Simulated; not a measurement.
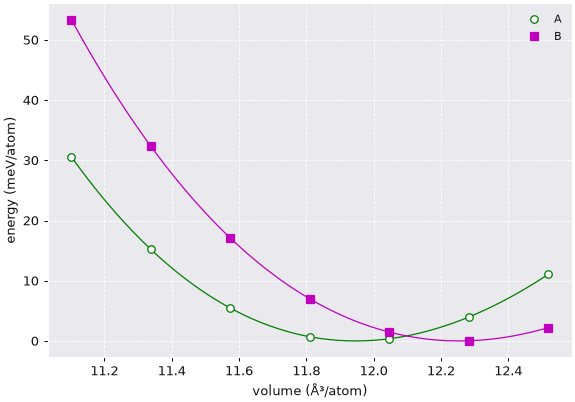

The figure compares two calculations of the energy against volume, each curve from its own zero. The first is for Cu, space group Fm-3m (No. 225).

The cell holds 1 atom.

Method: plane-wave DFT, no spin polarisation; energies at scaled volumes of the given cell, shape and fractions fixed, counted from the fit's minimum, third-order Birch-Murnaghan fit. Level: PBE.

| setting | value |
| --- | --- |
| k mesh | 13×13×13 |
| occupations | Fermi–Dirac |
| smearing width | 0.05 eV |
| potentials | built-in PAW |
| wave cutoff | 420 eV |
| density cutoff | 1680 eV |

In the second, the level changes from PBE to revPBE.

Which of A and B is the second calculation, and what did the change do?

Answer. B. The equilibrium volume rises from 11.95 to 12.25 Å³/atom (+2.5 %) and the bulk modulus falls from 142 to 129 GPa (−9.2 %).

For revPBE, limits of the calculation: the functional was run on potentials made for another functional.

V0 and the bulk modulus come from third-order Birch–Murnaghan fits.

Time and hardware: 16 timed runs behind this needed 0.72 to 6.4 s of wall time each (median 0.91 s), on 1 to 2 threads of Intel Xeon Platinum 8259CL (Skylake/Cascade Lake) or Intel Xeon at 2.3 GHz. The hosts were shared, so the times are rough. The program was a development build.
